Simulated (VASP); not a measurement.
## Ta: geometry relaxation (part 3 of 4)

Ta (P-1, 1 atom in the cell); Kohn-Sham DFT of a periodic cell, PBE, VASP PAW PBE potentials, recommended, no spin polarisation (VASP 6.6.1); cutoff 600 eV, 11×11×11 k-mesh, methfessel-paxton of 0.1 eV. The structure derives from an entry of the Crystallography Open Database. The run did not end well. It belongs to a series of runs on one base structure; here: cell sheared at random, sigma 0.01, atoms nudged by 0.01 A. The run did not end well; see the last part.

Geometry of the input (Å; fractional positions):
```
-0.0036  2.1023  2.0869
2.0916  -0.0082  2.0914
2.1147  2.1300  -0.0313
Ta 0.0000  0.0000  0.0000
```

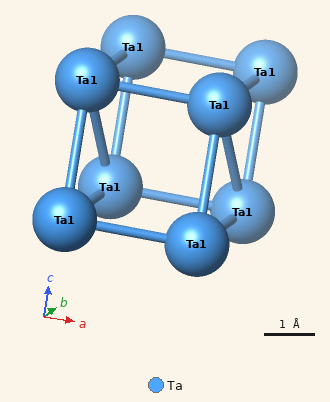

Figure 1. The geometry at step 14 of the log (ball-and-stick view of the reduced cell, seen slightly off an axis; atoms are numbered from 1 in the order of the input).

## Parts of OUTCAR, continued
```
------------------------ aborting loop because EDIFF is reached ----------------------------------------

  FORCE on cell =-STRESS in cart. coord.  units (eV):
  Direction    XX          YY          ZZ          XY          YZ          ZX
  --------------------------------------------------------------------------------------
  -------------------------------------------------------------------------------------
  Total       -0.2596393     -0.0139124     -0.2481935     -0.0402280      0.0506578      0.0368150
  in kB      -21.8721612     -1.1719886    -20.9079614     -3.3888282      4.2674442      3.1013138
  external PRESSURE =     -14.6507037 kB  Pullay stress =       0.0000000 kB

 VOLUME and BASIS-vectors are now :
 -----------------------------------------------------------------------------
  energy-cutoff  :      600.00
  volume of cell :       19.02
      direct lattice vectors                 reciprocal lattice vectors
    -0.000162740  2.132113132  2.103439141    -0.237157004  0.235032323  0.237157278
     2.103186523 -0.001289666  2.104462198     0.238281226 -0.233696607  0.236900784
     2.113060718  2.143312728 -0.011050142     0.236061149  0.232622659 -0.235775497

 POSITION                                       TOTAL-FORCE (eV/Angst)
 -----------------------------------------------------------------------------------
      2.10319     -0.00129      2.10446         0.000000      0.000000     -0.000000
 -----------------------------------------------------------------------------------
    total drift:                                0.000000      0.000000      0.000000

  FREE ENERGIE OF THE ION-ELECTRON SYSTEM (eV)
  ---------------------------------------------------
  free  energy   TOTEN  =       -11.5663285150 eV

  energy  without entropy=      -11.5657821081  energy(sigma->0) =      -11.56614638

--------------------------------------- Ionic step        3  -------------------------------------------

 number of electron      11.0000001 magnetization

------------------------ aborting loop because EDIFF is reached ----------------------------------------

  FORCE on cell =-STRESS in cart. coord.  units (eV):
  Direction    XX          YY          ZZ          XY          YZ          ZX
  --------------------------------------------------------------------------------------
  -------------------------------------------------------------------------------------
  Total       -0.2572141     -0.0122297     -0.2458134     -0.0404414      0.0514751      0.0372902
  in kB      -21.6713882     -1.0304063    -20.7108303     -3.4073635      4.3369939      3.1418575
  external PRESSURE =     -14.4708749 kB  Pullay stress =       0.0000000 kB

 VOLUME and BASIS-vectors are now :
 -----------------------------------------------------------------------------
  energy-cutoff  :      600.00
  volume of cell :       19.02
      direct lattice vectors                 reciprocal lattice vectors
    -0.000208404  2.131718722  2.103219670    -0.237156600  0.235083360  0.237169224
     2.103032856 -0.001381057  2.104289828     0.238305612 -0.233712594  0.236903060
     2.113082319  2.143136685 -0.011318305     0.236046670  0.232624281 -0.235752998

 POSITION                                       TOTAL-FORCE (eV/Angst)
 -----------------------------------------------------------------------------------
      0.00000      0.00000      0.00000        -0.000000      0.000000      0.000000
 -----------------------------------------------------------------------------------
    total drift:                                0.000000      0.000000      0.000000

  FREE ENERGIE OF THE ION-ELECTRON SYSTEM (eV)
  ---------------------------------------------------
  free  energy   TOTEN  =       -11.5663289812 eV

  energy  without entropy=      -11.5657781585  energy(sigma->0) =      -11.56614537

[... ionic steps 4 to 37 ...]

--------------------------------------- Ionic step       38  -------------------------------------------

 number of electron      11.0000001 magnetization

------------------------ aborting loop because EDIFF is reached ----------------------------------------

  FORCE on cell =-STRESS in cart. coord.  units (eV):
  Direction    XX          YY          ZZ          XY          YZ          ZX
  --------------------------------------------------------------------------------------
  -------------------------------------------------------------------------------------
  Total        0.1584593      0.2333438      0.3805598      0.2507120     -0.0585549     -0.1239495
  in kB       14.0609680     20.7058788     33.7691625     22.2470560     -5.1958959    -10.9987234
  external PRESSURE =      22.8453364 kB  Pullay stress =       0.0000000 kB

 VOLUME and BASIS-vectors are now :
 -----------------------------------------------------------------------------
  energy-cutoff  :      600.00
  volume of cell :       18.06
      direct lattice vectors                 reciprocal lattice vectors
    -0.005788044  2.371138281  2.306975242    -0.297883717  0.212511438  0.214298715
     1.685301121  0.020166308  2.322637317     0.297911317 -0.209623614  0.216201236
     1.640668673  2.315544496 -0.015638023     0.302441052  0.216075886 -0.221326719

 POSITION                                       TOTAL-FORCE (eV/Angst)
 -----------------------------------------------------------------------------------
      0.00000      0.00000      0.00000         0.000000      0.000000     -0.000000
 -----------------------------------------------------------------------------------
    total drift:                               -0.000000      0.000000     -0.000000

  FREE ENERGIE OF THE ION-ELECTRON SYSTEM (eV)
  ---------------------------------------------------
  free  energy   TOTEN  =       -11.8108788048 eV

  energy  without entropy=      -11.8117799840  energy(sigma->0) =      -11.81117920

--------------------------------------- Ionic step       39  -------------------------------------------

 number of electron      11.0000001 magnetization

------------------------ aborting loop because EDIFF is reached ----------------------------------------

  FORCE on cell =-STRESS in cart. coord.  units (eV):
  Direction    XX          YY          ZZ          XY          YZ          ZX
  --------------------------------------------------------------------------------------
  -------------------------------------------------------------------------------------
  Total       -0.1516886     -0.0626225      0.0571248      0.1942286     -0.0004436     -0.0784077
  in kB      -13.2862123     -5.4850247      5.0034920     17.0122403     -0.0388510     -6.8676309
  external PRESSURE =      -4.5892483 kB  Pullay stress =       0.0000000 kB

 VOLUME and BASIS-vectors are now :
 -----------------------------------------------------------------------------
  energy-cutoff  :      600.00
  volume of cell :       18.29
      direct lattice vectors                 reciprocal lattice vectors
    -0.003915238  2.365052076  2.302020807    -0.296627041  0.213544117  0.214505306
     1.691776318  0.007664552  2.331829879     0.296947348 -0.207894127  0.214091486
     1.651997800  2.326786432 -0.031907531     0.300527122  0.213406118 -0.218738226

 POSITION                                       TOTAL-FORCE (eV/Angst)
 -----------------------------------------------------------------------------------
      0.00000      0.00000      0.00000         0.000000      0.000000     -0.000000
 -----------------------------------------------------------------------------------
    total drift:                                0.000000      0.000000     -0.000000

  FREE ENERGIE OF THE ION-ELECTRON SYSTEM (eV)
  ---------------------------------------------------
  free  energy   TOTEN  =       -11.8133477505 eV

  energy  without entropy=      -11.8143696057  energy(sigma->0) =      -11.81368837

--------------------------------------- Ionic step       40  -------------------------------------------

 number of electron      11.0000001 magnetization

 Free energy of the ion-electron system (eV)
  ---------------------------------------------------
  ext. energy  EPLUGINS =         0.00000000
  ---------------------------------------------------
  free energy    TOTEN  =       -11.81541049 eV

  energy without entropy =      -11.81645492  energy(sigma->0) =      -11.81575863

 E-fermi :   5.3644     XC(G=0): -12.5504     alpha+bet :-13.1270

 val. band max:        5.3605627949   @ k =   0.4545  -0.1818   0.0909
 cond. band min:       5.3769906795   @ k =   0.1818  -0.4545   0.1818
 fundamental gap:      0.0164278845
 Fermi energy:         5.3643803954

 k-point     1 :       0.0000    0.0000    0.0000
  band No.  band energies     occupation
      1     -27.7493      2.00000
      2     -27.7339      2.00000
      3     -27.7250      2.00000
      4      -2.4849      2.00000
      5       6.0425     -0.00000
      6       6.0778     -0.00000
      7       6.2364     -0.00000
      8       9.2627      0.00000
      9       9.4297      0.00000

 k-point     2 :       0.0909   -0.0000   -0.0000
  band No.  band energies     occupation
      1     -27.8380      2.00000
      2     -27.7657      2.00000
      3     -27.7303      2.00000
      4      -2.1269      2.00000
      5       5.8524     -0.00000
      6       6.0261     -0.00000
      7       6.5178     -0.00000
      8       8.9991      0.00000
      9       9.3730      0.00000

 k-point     3 :       0.1818    0.0000   -0.0000
  band No.  band energies     occupation
      1     -28.0876      2.00000
      2     -27.8432      2.00000
      3     -27.7328      2.00000
      4      -1.1553      2.00000
      5       5.3130      1.75530
      6       5.6436     -0.00057
      7       7.5342      0.00000
      8       8.6828      0.00000
      9       9.4218      0.00000

 k-point     4 :       0.2727   -0.0000   -0.0000
  band No.  band energies     occupation
      1     -28.4016      2.00000
      2     -27.9433      2.00000
      3     -27.7352      2.00000
      4       0.0690      2.00000
      5       4.6914      2.00000
      6       5.2219      2.06169
      7       8.8740      0.00000
      8       9.1353      0.00000
      9       9.6118      0.00000

 k-point     5 :       0.3636    0.0000    0.0000
  band No.  band energies     occupation
      1     -28.6779      2.00000
      2     -28.0337      2.00000
      3     -27.7373      2.00000
      4       0.8739      2.00000
      5       4.1881      2.00000
      6       5.6017     -0.00401
      7       9.2210      0.00000
      8       9.9320      0.00000
      9      11.0873      0.00000

 [... the levels of 18 k-points are left out ...]

 k-point    24 :      -0.4545    0.1818    0.0000
  band No.  band energies     occupation
      1     -28.7399      2.00000
      2     -28.2141      2.00000
      3     -27.8306      2.00000
      4       2.0182      2.00000
      5       4.0038      2.00000
      6       5.4408      0.03919
      7       9.0732      0.00000
      8      10.4481      0.00000
      9      14.1220      0.00000

 [... further k-points ...]

------------------------ aborting loop because EDIFF is reached ----------------------------------------

  FORCE on cell =-STRESS in cart. coord.  units (eV):
  Direction    XX          YY          ZZ          XY          YZ          ZX
  --------------------------------------------------------------------------------------
  -------------------------------------------------------------------------------------
  Total       -0.0851469      0.0064930      0.0332596      0.0852518      0.0086194     -0.0257350
  in kB       -7.4761123      0.5701058      2.9202784      7.4853258      0.7568018     -2.2596006
  external PRESSURE =      -1.3285760 kB  Pullay stress =       0.0000000 kB

 VOLUME and BASIS-vectors are now :
 -----------------------------------------------------------------------------
  energy-cutoff  :      600.00
  volume of cell :       18.25
      direct lattice vectors                 reciprocal lattice vectors
     0.003187484  2.360654241  2.304669454    -0.298216514  0.215423307  0.213657805
     1.681729155  0.014295641  2.332888295     0.299370682 -0.209452820  0.214126780
     1.658317437  2.332378402 -0.037026606     0.299996940  0.211995754 -0.217560445

 POSITION                                       TOTAL-FORCE (eV/Angst)
 -----------------------------------------------------------------------------------
      0.00000      0.00000      0.00000         0.000000      0.000000     -0.000000
 -----------------------------------------------------------------------------------
    total drift:                               -0.000000      0.000000     -0.000000

  FREE ENERGIE OF THE ION-ELECTRON SYSTEM (eV)
  ---------------------------------------------------
  free  energy   TOTEN  =       -11.8154104874 eV

  energy  without entropy=      -11.8164549180  energy(sigma->0) =      -11.81575863
```

## CONTCAR
```
Ta
   1.00000000000000
     0.0031874840748383    2.3606542413777603    2.3046694536229895
     1.6817291552182478    0.0142956406491470    2.3328882954127623
     1.6583174368857785    2.3323784024357095   -0.0370266061910629
  Ta
     1
Direct
     0.0000000000000000    0.0000000000000000    0.0000000000000000

  0.00000000E+00  0.00000000E+00  0.00000000E+00
```

## Trajectory as extended XYZ (Å, eV, eV/Å), 40 frames, from step=0 to step=39
```
1
Lattice="-0.0036 2.1023 2.0869 2.0916 -0.0082 2.0914 2.1147 2.1300 -0.0313" Properties=species:S:1:pos:R:3:forces:R:3 step=0 energy=-11.56437
Ta    0.0000    0.0000    0.0000    0.0000   0.0000   0.0000
1
Lattice="-0.0002 2.1321 2.1034 2.1032 -0.0013 2.1045 2.1131 2.1433 -0.0111" Properties=species:S:1:pos:R:3:forces:R:3 step=1 energy=-11.56633
Ta    2.1032   -0.0013    2.1045    0.0000   0.0000   0.0000
1
Lattice="-0.0002 2.1317 2.1032 2.1030 -0.0014 2.1043 2.1131 2.1431 -0.0113" Properties=species:S:1:pos:R:3:forces:R:3 step=2 energy=-11.56633
Ta    0.0000    0.0000    0.0000    0.0000   0.0000   0.0000
1
Lattice="0.0010 2.1436 2.1052 2.1026 0.0014 2.1046 2.1060 2.1470 -0.0019" Properties=species:S:1:pos:R:3:forces:R:3 step=3 energy=-11.56768
Ta    2.1060    2.1470   -0.0019    0.0000   0.0000   0.0000
1
Lattice="0.0045 2.1794 2.1112 2.1012 0.0099 2.1056 2.0849 2.1584 0.0265" Properties=species:S:1:pos:R:3:forces:R:3 step=4 energy=-11.57125
Ta    0.0000    0.0000    0.0000    0.0000   0.0000   0.0000
1
Lattice="0.0117 2.2509 2.1232 2.0985 0.0268 2.1075 2.0426 2.1813 0.0832" Properties=species:S:1:pos:R:3:forces:R:3 step=5 energy=-11.58026
Ta    2.0426    2.1813    0.0832    0.0000   0.0000   0.0000
1
Lattice="0.0260 2.3939 2.1471 2.0930 0.0605 2.1114 1.9580 2.2272 0.1967" Properties=species:S:1:pos:R:3:forces:R:3 step=6 energy=-11.58073
Ta    0.0000    0.0000    0.0000    0.0000   0.0000   0.0000
1
Lattice="0.0175 2.3089 2.1329 2.0962 0.0405 2.1091 2.0082 2.1999 0.1293" Properties=species:S:1:pos:R:3:forces:R:3 step=7 energy=-11.58841
Ta    0.0000    0.0000    0.0000    0.0000   0.0000   0.0000
1
Lattice="0.0224 2.3586 2.1412 2.0943 0.0522 2.1105 1.9788 2.2159 0.1687" Properties=species:S:1:pos:R:3:forces:R:3 step=8 energy=-11.58811
Ta    0.0000    0.0000    0.0000    0.0000   0.0000   0.0000
1
Lattice="0.0203 2.3368 2.1375 2.0952 0.0471 2.1099 1.9917 2.2089 0.1514" Properties=species:S:1:pos:R:3:forces:R:3 step=9 energy=-11.58937
Ta    0.0000    0.0000    0.0000    0.0000   0.0000   0.0000
1
Lattice="0.0204 2.3425 2.1380 2.0942 0.0480 2.1095 1.9887 2.2116 0.1545" Properties=species:S:1:pos:R:3:forces:R:3 step=10 energy=-11.59000
Ta    0.0000    0.0000    0.0000    0.0000   0.0000   0.0000
1
Lattice="0.0208 2.3597 2.1396 2.0914 0.0510 2.1086 1.9795 2.2198 0.1638" Properties=species:S:1:pos:R:3:forces:R:3 step=11 energy=-11.59142
Ta    0.0000    0.0000    0.0000    0.0000   0.0000   0.0000
1
Lattice="0.0215 2.3940 2.1426 2.0859 0.0570 2.1066 1.9613 2.2362 0.1824" Properties=species:S:1:pos:R:3:forces:R:3 step=12 energy=-11.59137
Ta    0.0000    0.0000    0.0000    0.0000   0.0000   0.0000
1
Lattice="0.0211 2.3765 2.1411 2.0887 0.0539 2.1076 1.9706 2.2278 0.1729" Properties=species:S:1:pos:R:3:forces:R:3 step=13 energy=-11.59194
Ta    0.0000    0.0000    0.0000    0.0000   0.0000   0.0000
1
Lattice="0.0203 2.3781 2.1399 2.0870 0.0534 2.1064 1.9696 2.2299 0.1715" Properties=species:S:1:pos:R:3:forces:R:3 step=14 energy=-11.59341
Ta    0.0000    0.0000    0.0000    0.0000   0.0000   0.0000
1
Lattice="0.0179 2.3832 2.1365 2.0818 0.0517 2.1027 1.9667 2.2362 0.1673" Properties=species:S:1:pos:R:3:forces:R:3 step=15 energy=-11.59764
Ta    0.0000    0.0000    0.0000    0.0000   0.0000   0.0000
1
Lattice="0.0130 2.3932 2.1297 2.0713 0.0482 2.0954 1.9608 2.2487 0.1588" Properties=species:S:1:pos:R:3:forces:R:3 step=16 energy=-11.60528
Ta    0.0000    0.0000    0.0000    0.0000   0.0000   0.0000
1
Lattice="0.0032 2.4132 2.1161 2.0504 0.0414 2.0808 1.9491 2.2738 0.1418" Properties=species:S:1:pos:R:3:forces:R:3 step=17 energy=-11.61776
Ta    0.0000    0.0000    0.0000    0.0000   0.0000   0.0000
1
Lattice="-0.0163 2.4532 2.0889 2.0087 0.0277 2.0516 1.9256 2.3239 0.1079" Properties=species:S:1:pos:R:3:forces:R:3 step=18 energy=-11.63375
Ta    1.9256    2.3239    0.1079    0.0000   0.0000   0.0000
1
Lattice="-0.0553 2.5332 2.0344 1.9252 0.0003 1.9932 1.8786 2.4242 0.0400" Properties=species:S:1:pos:R:3:forces:R:3 step=19 energy=-11.62660
Ta    0.0000    0.0000    0.0000    0.0000   0.0000   0.0000
1
Lattice="-0.0281 2.4774 2.0724 1.9834 0.0194 2.0339 1.9114 2.3542 0.0874" Properties=species:S:1:pos:R:3:forces:R:3 step=20 energy=-11.63609
Ta    0.0000    0.0000    0.0000    0.0000   0.0000   0.0000
1
Lattice="-0.0262 2.4643 2.0574 1.9658 0.0155 2.0253 1.9036 2.3542 0.0735" Properties=species:S:1:pos:R:3:forces:R:3 step=21 energy=-11.64186
Ta    0.0000    0.0000    0.0000    0.0000   0.0000   0.0000
1
Lattice="-0.0234 2.4438 2.0341 1.9382 0.0094 2.0119 1.8914 2.3542 0.0518" Properties=species:S:1:pos:R:3:forces:R:3 step=22 energy=-11.64575
Ta    0.0000    0.0000    0.0000    0.0000   0.0000   0.0000
1
Lattice="-0.0187 2.4332 2.0312 1.9257 0.0066 2.0167 1.8930 2.3612 0.0353" Properties=species:S:1:pos:R:3:forces:R:3 step=23 energy=-11.65135
Ta    0.0000    0.0000    0.0000    0.0000   0.0000   0.0000
1
Lattice="-0.0045 2.4011 2.0225 1.8882 -0.0018 2.0310 1.8977 2.3822 -0.0140" Properties=species:S:1:pos:R:3:forces:R:3 step=24 energy=-11.66536
Ta    0.0000    0.0000    0.0000    0.0000   0.0000   0.0000
1
Lattice="0.0237 2.3370 2.0051 1.8131 -0.0185 2.0597 1.9072 2.4242 -0.1127" Properties=species:S:1:pos:R:3:forces:R:3 step=25 energy=-11.68348
Ta    1.9072    2.4242   -0.1127    0.0000   0.0000   0.0000
1
Lattice="0.0268 2.3296 2.0115 1.8020 -0.0213 2.0725 1.9037 2.4282 -0.1238" Properties=species:S:1:pos:R:3:forces:R:3 step=26 energy=-11.68890
Ta    0.0000    0.0000    0.0000    0.0000   0.0000   0.0000
1
Lattice="0.0360 2.3075 2.0308 1.7688 -0.0295 2.1108 1.8929 2.4403 -0.1568" Properties=species:S:1:pos:R:3:forces:R:3 step=27 energy=-11.70060
Ta    1.8929    2.4403   -0.1568    0.0000   0.0000   0.0000
1
Lattice="0.0543 2.2632 2.0694 1.7023 -0.0461 2.1876 1.8714 2.4644 -0.2230" Properties=species:S:1:pos:R:3:forces:R:3 step=28 energy=-11.70348
Ta    0.0000    0.0000    0.0000    0.0000   0.0000   0.0000
```

The PBE cell relaxation behind this lasted 11 min of wall time on one MPI rank of Intel Xeon 6975P-C (Granite Rapids). Command: `mpirun -np 1 vasp_std > vasp.out`. The host was shared with other jobs.
